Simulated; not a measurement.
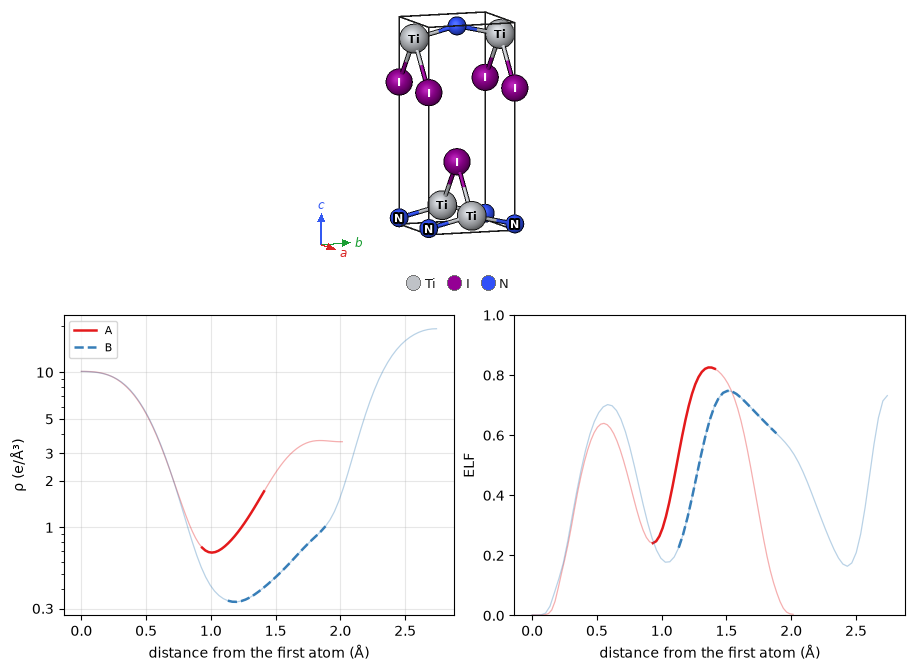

Figure 1: TiIN. Valence pseudo-density and ELF along straight lines between neighbouring atoms. Thin, pale parts lie inside the atomic spheres. The structure is drawn too.

Space group Pmmn (the run itself found Pmm2); not relaxed (largest force 0.8 eV/Å); computed pressure about 4 GPa in this cell; the program warned that a starting moment wasn't kept; spin-polarised, but the moments vanished.

Method: DFT PBE, scalar-relativistic, plane waves, PAW.

Core electrons are frozen (PAW), and the valence fields are smoothed inside the atomic spheres.

Q: Which curve belongs to which contact (Ti–I and Ti–N)? The first atom named is at distance zero.

A: Curve A: Ti–N (2.01 Å): ρ at the midpoint is about 0.69 e/Å³; the ELF peaks at about 0.85 in the valence shell of N, 0.7 Å from its nucleus, and is about 0.30 at the midpoint (no shared electron pair shows on this line). Curve B: Ti–I (2.74 Å): the density is about 0.39 e/Å³ at the midpoint, with its minimum of 0.33 e/Å³ about 1.2 Å from Ti; the ELF is about 0.65 at the midpoint.

Cost: the PBE single point behind this (6 atoms in its input) took 3.1 min of wall time on one thread of AMD EPYC 7B13 (Zen 3), with a peak memory of 0.98 GiB. The command was `dft run input.yaml --threads 1 --pin off --max-ram 2560MiB --backend cpu --events-out ev --progress --plain --runs-dir out`. The host was shared with other jobs. The program was a development build.
